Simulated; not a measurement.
TaF₃ (space group Pm-3m, No. 221). Coordinates: a calculation's input that goes back to an entry of the Crystallography Open Database (an earlier step may have relaxed or displaced it).

```cif
data_structure
_symmetry_space_group_name_H-M 'Pm-3m'
_symmetry_Int_Tables_number 221
_cell_length_a 3.9012
_cell_length_b 3.9012
_cell_length_c 3.9012
_cell_angle_alpha 90.000
_cell_angle_beta 90.000
_cell_angle_gamma 90.000
_cell_volume 59.37
loop_
_atom_site_label
_atom_site_type_symbol
_atom_site_symmetry_multiplicity
_atom_site_Wyckoff_symbol
_atom_site_fract_x
_atom_site_fract_y
_atom_site_fract_z
_atom_site_occupancy
Ta1 Ta 1 a 0.00000 0.00000 0.00000 1
F1 F 3 d 0.50000 0.00000 0.00000 1
```

Analyse the octahedral framework, with x, y, z the pseudocubic axes in the order of the Glazer symbol.

Ta at the centres, F at the shared corners, nothing in the cavities: a perovskite-type framework of corner-sharing octahedra with the large cavities empty (ReO3 type).

The octahedra are not tilted (under 0.5° about every axis): a⁰a⁰a⁰.

Ta–F–Ta angles along x: 180.0°; along y: 180.0°; along z: 180.0°.

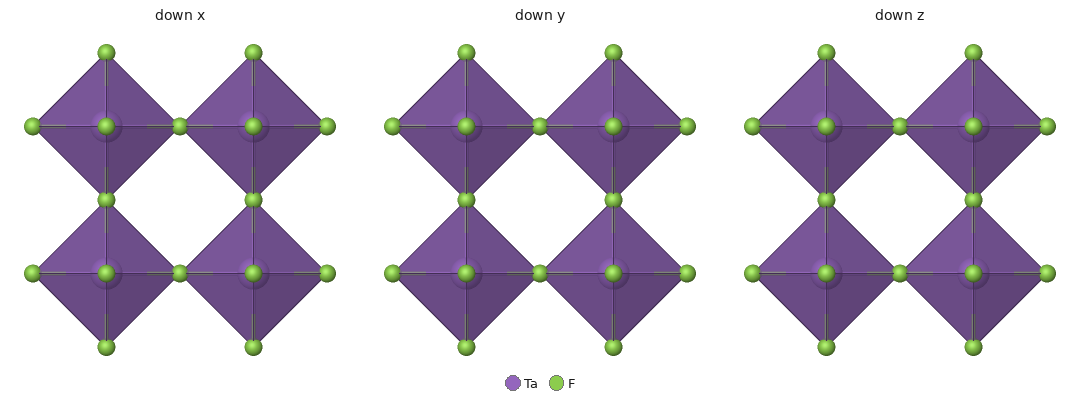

Blocks of 2 × 2 × 2 octahedra, seen down the three pseudocubic axes x, y and z (centre-to-centre directions).

Time and hardware: the LDA single point behind this (4 atoms in its input) needed 6.7 s of wall time on one thread (processor not recorded). The program was a development build.
